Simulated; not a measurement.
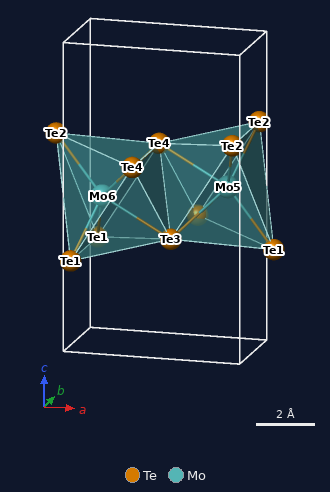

**Figure 1.** The structure (polyhedral view of the cell of the calculation, with the vacuum cut short, seen slightly off an axis; polyhedra are completed across the faces of the cell; atoms are numbered from 1 in the order of the input). An atom can appear more than once, as a periodic image.

# Two runs on MoTe$_{2}$

System: MoTe$_{2}$ (P2₁/m, 6 atoms in the cell).
Method of run A: DFT LDA, scalar-relativistic, plane waves, PAW, no spin polarisation.

The structure derives from a Materials Project entry. Text and figures count atoms from 1; the logs count them from 0 in places.

**Input, run A**
```yaml
crystal:
  lattice:
    - [6.3616090156, 0.0, 0.0]
    - [0.0, 3.48040306, 0.0]
    - [-0.0857412231, 0.0, 36.1758904685]
  atoms:
    - { symbol: Te, position: [0.07915213, 0.75, 0.44347268] }
    - { symbol: Te, position: [0.92084787, 0.25, 0.55652732] }
    - { symbol: Te, position: [0.5707489, 0.25, 0.45929642] }
    - { symbol: Te, position: [0.4292511, 0.75, 0.54070358] }
    - { symbol: Mo, position: [0.81865244, 0.75, 0.50253463] }
    - { symbol: Mo, position: [0.18134756, 0.25, 0.49746537] }
basis:
  ecutwfc: 420
kpoints:
  mp_grid: { grid: [4, 6, 1] }
hamiltonian:
  xc: lda
scf:
  occupations: { method: gaussian, width: 0.1 }
output:
  forces: true
  stress: true
  eigenvalues: true
```

Launched with:
```bash
dft run input.yaml --threads 2 --pin off --max-ram 5120MiB --backend cpu --events-out ev --progress --plain --runs-dir out
```

Hardware: 2 threads of Oxide Virtual Turin-like (Zen 5), 32 GiB of memory available, shared host.

**Output, shortened to warnings, some set-up lines, iterations and results (run A)**
```
Basis set: ecut = 420 eV, 15635 PW (Γ)
Symmetry: 4 space group operations
k-points: 12 of 24
Initial density: superposition of atomic densities (neutral atoms: chi_scale 0, normalization atom), corrected by the library's trained network
[...]
SCF iter   1: F=—  HF=-36995.751168 eV  |F-HF|=—  |Δ(HF+E_count)|=         —  Δρ=3.97e-3  dr2=2.31e-1  ethr=1.77e-3  ⟨swp⟩=10.6  Hψ=3027  notcnv=0
SCF iter   2: F=—  HF=-36995.823611 eV  |F-HF|=—  |Δ(HF+E_count)|=   7.24e-2  Δρ=5.35e-3  dr2=9.02e-1  ethr=2.51e-4  ⟨swp⟩=3.8  Hψ=1333  notcnv=0  defer=27  recentre
SCF iter   3: F=—  HF=-36995.732834 eV  |F-HF|=—  |Δ(HF+E_count)|=   9.08e-2  Δρ=1.88e-3  dr2=5.53e-2  ethr=2.51e-4  ⟨swp⟩=3.0  Hψ=971  notcnv=0  defer=27
SCF iter   4: F=—  HF=-36995.729007 eV  |F-HF|=—  |Δ(HF+E_count)|=   3.83e-3  Δρ=1.74e-4  dr2=3.78e-4  ethr=6.01e-5  ⟨swp⟩=1.7  Hψ=743  notcnv=0
SCF iter   5: F=—  HF=-36995.729133 eV  |F-HF|=—  |Δ(HF+E_count)|=   1.25e-4  Δρ=5.68e-5  dr2=4.12e-5  ethr=4.10e-7  ⟨swp⟩=3.7  Hψ=1418  notcnv=0
SCF iter   6: F=—  HF=-36995.729318 eV  |F-HF|=—  |Δ(HF+E_count)|=   1.86e-4  Δρ=2.10e-5  dr2=7.26e-6  ethr=4.48e-8  ⟨swp⟩=2.9  Hψ=1246  notcnv=0
SCF iter   7: F=—  HF=-36995.729318 eV  |F-HF|=—  |Δ(HF+E_count)|=   1.20e-7  Δρ=4.10e-6  dr2=3.24e-7  ethr=7.90e-9  ⟨swp⟩=2.1  Hψ=794  notcnv=0
SCF iter   8: F=-36995.729318 eV  HF=-36995.729318 eV  |F-HF|=6.58e-9  |Δ(HF+E_count)|=   2.52e-8  Δρ=1.46e-6  dr2=2.46e-8  ethr=1.09e-10  ⟨swp⟩=10.2  Hψ=2730  notcnv=0
SCF 1 converged in 8 iterations: F = -36995.729318 eV  dr2 = 2.46e-8
SCF converged after 8 iterations
Free energy (F): -36995.729318 eV
Harris-Foulkes:  -36995.729318 eV  (|F-HF|=6.58e-9)
Internal energy: -36995.723982 eV  (E = F + TS)
E sigma→0 (E₀):  -36995.726650 eV
Entropy (-TS):   -0.005336 eV (-0.889 meV/atom)
Fermi energy:    -1.684194 eV
--- Per-component energies (eV) ---
  E_band       = -2445.715977
  E_kinetic    = 1610.832403
  E_local      = -157229.756889  (includes V_loc(G=0)·N_el)
  E_nonlocal   = -921.617269
  E_hartree    = 78399.276065
  E_xc         = -859.921433
  E_vxc        = -876.396633  (∫ρ·V_xc dr)
  E_paw        = -24220.531046  (= ΣΔE_a)
  E_vpaw       = -1827.334201  (= ΣTr[D̂ρ^β])
  E_aug_tail   = -0.000729  (compensation charges beyond the density's cutoff)
  E_ewald      = 66222.334639
  E_core_change = 3.660277  (= ΣΔE_core)
  E_smearing   = -0.005336  (= −TS)
  E_closure    = 0.000000  (closes the sum)
  Σ components = -36995.729318   (vs F -36995.729318, Δ=0.00e0)
--- Forces (eV/Å), atoms counted from 1 ---
  atom   1  Te     0.01979686     0.00000000     0.48459463
  atom   2  Te    -0.01979686     0.00000000    -0.48459463
  atom   3  Te    -0.01176320     0.00000000     0.38483308
  atom   4  Te     0.01176320     0.00000000    -0.38483308
  atom   5  Mo     0.11883509     0.00000000     0.04438360
  atom   6  Mo    -0.11883509     0.00000000    -0.04438360
  max |Σ_I F_I| component: 4.86e-17 eV/Å
--- Stress (GPa, compression-positive) ---
       -1.018613       0.000000      -0.004942
        0.000000      -1.024892       0.000000
       -0.004942       0.000000      -0.622381
  P = ⅓ Tr σ = -0.8886 GPa (-8.886 kbar)
```

The input of run B differs as follows (lines with − go, lines with + come):
```diff
-  mp_grid: { grid: [4, 6, 1] }
+  mp_grid: { grid: [6, 10, 1] }
+  populations: true
```

Predict how the results change.

The free energy of run B is 1.5 meV per atom higher, which measures how much it depends on this numerical setting. The number of SCF iterations is the same. The irreducible k-points go from 12 to 24. On the same kind of shared host run B took about 2.3 times as long.

**Output, shortened to warnings, some set-up lines, iterations and results (run B)**
```
Basis set: ecut = 420 eV, 15635 PW (Γ)
Symmetry: 4 space group operations
k-points: 24 of 60
Initial density: superposition of atomic densities (neutral atoms: chi_scale 0, normalization atom), corrected by the library's trained network
[...]
SCF iter   1: F=—  HF=-36995.740238 eV  |F-HF|=—  |Δ(HF+E_count)|=         —  Δρ=3.88e-3  dr2=2.17e-1  ethr=1.77e-3  ⟨swp⟩=11.0  Hψ=6151  notcnv=0
SCF iter   2: F=—  HF=-36995.829886 eV  |F-HF|=—  |Δ(HF+E_count)|=   8.96e-2  Δρ=5.64e-3  dr2=1.04e0  ethr=2.35e-4  ⟨swp⟩=4.0  Hψ=2918  notcnv=0  defer=54  recentre
SCF iter   3: F=—  HF=-36995.723032 eV  |F-HF|=—  |Δ(HF+E_count)|=   1.07e-1  Δρ=1.84e-3  dr2=5.09e-2  ethr=2.35e-4  ⟨swp⟩=3.0  Hψ=1947  notcnv=0  defer=54
SCF iter   4: F=—  HF=-36995.719864 eV  |F-HF|=—  |Δ(HF+E_count)|=   3.17e-3  Δρ=1.97e-4  dr2=5.43e-4  ethr=5.53e-5  ⟨swp⟩=1.5  Hψ=1439  notcnv=0  defer=48
SCF iter   5: F=—  HF=-36995.719965 eV  |F-HF|=—  |Δ(HF+E_count)|=   1.01e-4  Δρ=5.93e-5  dr2=4.65e-5  ethr=5.90e-7  ⟨swp⟩=3.8  Hψ=2857  notcnv=0  defer=48
SCF iter   6: F=—  HF=-36995.720146 eV  |F-HF|=—  |Δ(HF+E_count)|=   1.81e-4  Δρ=2.16e-5  dr2=7.88e-6  ethr=5.05e-8  ⟨swp⟩=3.0  Hψ=2474  notcnv=0  defer=46
SCF iter   7: F=—  HF=-36995.720146 eV  |F-HF|=—  |Δ(HF+E_count)|=   9.61e-8  Δρ=4.92e-6  dr2=4.83e-7  ethr=8.57e-9  ⟨swp⟩=2.0  Hψ=1628  notcnv=0  defer=46
SCF iter   8: F=-36995.720146 eV  HF=-36995.720146 eV  |F-HF|=9.02e-9  |Δ(HF+E_count)|=   4.65e-8  Δρ=1.90e-6  dr2=4.34e-8  ethr=1.09e-10  ⟨swp⟩=18.0  Hψ=6458  notcnv=0
SCF 1 converged in 8 iterations: F = -36995.720146 eV  dr2 = 4.34e-8
SCF converged after 8 iterations
Free energy (F): -36995.720146 eV
Harris-Foulkes:  -36995.720146 eV  (|F-HF|=9.02e-9)
Internal energy: -36995.712528 eV  (E = F + TS)
E sigma→0 (E₀):  -36995.716337 eV
Entropy (-TS):   -0.007618 eV (-1.270 meV/atom)
Fermi energy:    -1.614524 eV
--- Per-component energies (eV) ---
  E_band       = -2445.461600
  E_kinetic    = 1610.841432
  E_local      = -157230.025794  (includes V_loc(G=0)·N_el)
  E_nonlocal   = -921.599817
  E_hartree    = 78399.537072
  E_xc         = -859.912283
  E_vxc        = -876.386042  (∫ρ·V_xc dr)
  E_paw        = -24220.547324  (= ΣΔE_a)
  E_vpaw       = -1827.358450  (= ΣTr[D̂ρ^β])
  E_aug_tail   = -0.000729  (compensation charges beyond the density's cutoff)
  E_ewald      = 66222.334639
  E_core_change = 3.660277  (= ΣΔE_core)
  E_smearing   = -0.007618  (= −TS)
  E_closure    = -0.000000  (closes the sum)
  Σ components = -36995.720146   (vs F -36995.720146, Δ=0.00e0)
--- Forces (eV/Å), atoms counted from 1 ---
  atom   1  Te    -0.00662877     0.00000000     0.47913700
  atom   2  Te     0.00662877     0.00000000    -0.47913700
  atom   3  Te    -0.01620494     0.00000000     0.38595460
  atom   4  Te     0.01620494     0.00000000    -0.38595460
  atom   5  Mo     0.11924899     0.00000000     0.07902100
  atom   6  Mo    -0.11924899     0.00000000    -0.07902100
  max |Σ_I F_I| component: 4.16e-17 eV/Å
--- Stress (GPa, compression-positive) ---
       -1.012464       0.000000       0.019307
        0.000000      -1.043551       0.000000
        0.019307       0.000000      -0.617320
  P = ⅓ Tr σ = -0.8911 GPa (-8.911 kbar)
--- Löwdin populations: 6 sites ---
  site symbol       q [e]
     0     Te     15.8655
     1     Te     15.8655
     2     Te     15.9611
     3     Te     15.9611
     4     Mo     13.9886
     5     Mo     13.9886
  spilling = 0.004017 (of n_electrons = 92.000000)
```

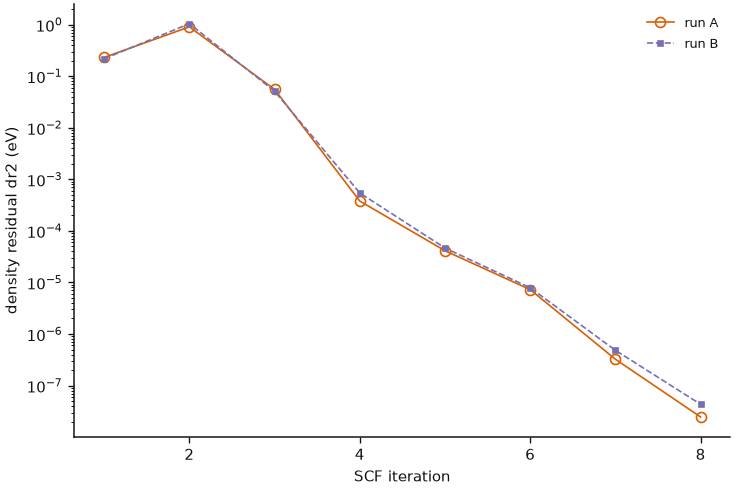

**Figure 2.** Convergence of the two runs: density residual dr2 against the SCF iteration. Run A takes 8 iterations in all, and run B takes 8.

**The two runs side by side**

```tsv
quantity	run A	run B
outcome	converged	converged
free energy per atom (eV)	−6165.9549	−6165.9534
energy per atom, smearing taken to zero (eV)	−6165.9544	−6165.9527
gap on the mesh (eV)	0.00	0.00
pressure (GPa)	−0.89	−0.89
largest force (eV/Å)	0.485	0.479
SCF iterations	8	8
irreducible k-points	12	24
plane waves at Γ	15635	15635
wall time (shared host)	18 s	42 s
```
